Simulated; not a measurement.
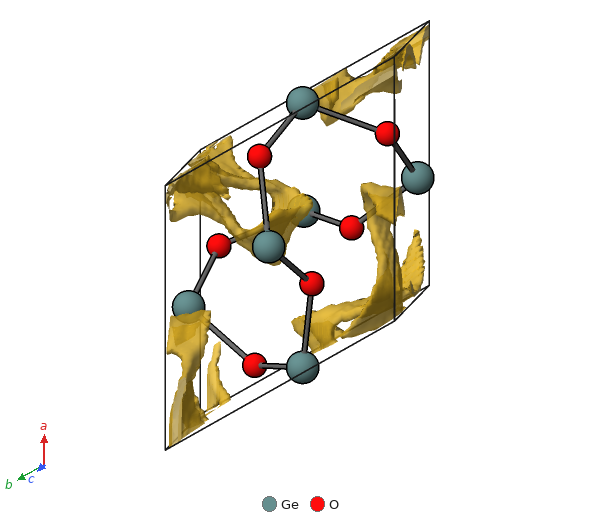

Bond-valence mismatch map for Mg2+ in GeO₂ (P3_121, No. 152): the yellow surface encloses the points where |V − 2| < 0.1 v.u. (1×1×1 cells, view nearly along [001]). Pale faces close the region where the drawn box cuts it.

At each point the valence sum V of a Mg2+ ion is computed from the anions within 5 Å (s = exp((R0 − d)/b), R0 fitted to published crystal structures with b = 0.37 Å; R0: Mg2+–O 1.677 Å). Points too close to the other cations are excluded (2.1 Å from Ge). Mg2+ is a guest here, not part of the formula. This is an empirical screen for pathways, not an energy calculation.

Source of the atomic positions: a calculation's input that goes back to an entry of the Crystallography Open Database (an earlier step may have relaxed or displaced it).

```cif
data_structure
_symmetry_space_group_name_H-M 'P3_121'
_symmetry_Int_Tables_number 152
_cell_length_a 4.9890
_cell_length_b 4.9890
_cell_length_c 5.6527
_cell_angle_alpha 90.000
_cell_angle_beta 90.000
_cell_angle_gamma 120.000
_cell_volume 121.85
loop_
_atom_site_label
_atom_site_type_symbol
_atom_site_symmetry_multiplicity
_atom_site_Wyckoff_symbol
_atom_site_fract_x
_atom_site_fract_y
_atom_site_fract_z
_atom_site_occupancy
Ge1 Ge 3 a 0.45124 0.00000 0.33333 1
O1 O 6 c 0.39740 0.30220 0.24285 1
```

How are the low-mismatch regions connected?

Answer. The regions form one-dimensional channels along [001].

At which mismatch do paths open?

Answer. Already below about 0.06 v.u. the regions form one-dimensional channels along [001]. From a mismatch of about 0.90 v.u. the regions form a three-dimensional network. These are grid estimates, good to about 0.1 v.u.

Time and hardware: the PBEsol single point behind this (9 atoms in its input) took 2 s of wall time on 2 threads of AMD EPYC 9R45 (Zen 5), with a peak memory of 0.48 GiB. The command was `dft run input.yaml --threads 2 --pin off --max-ram 6144MiB --backend cpu --events-out ev --progress --plain --runs-dir out`. The host was shared, so the time is rough. The program was a development build.
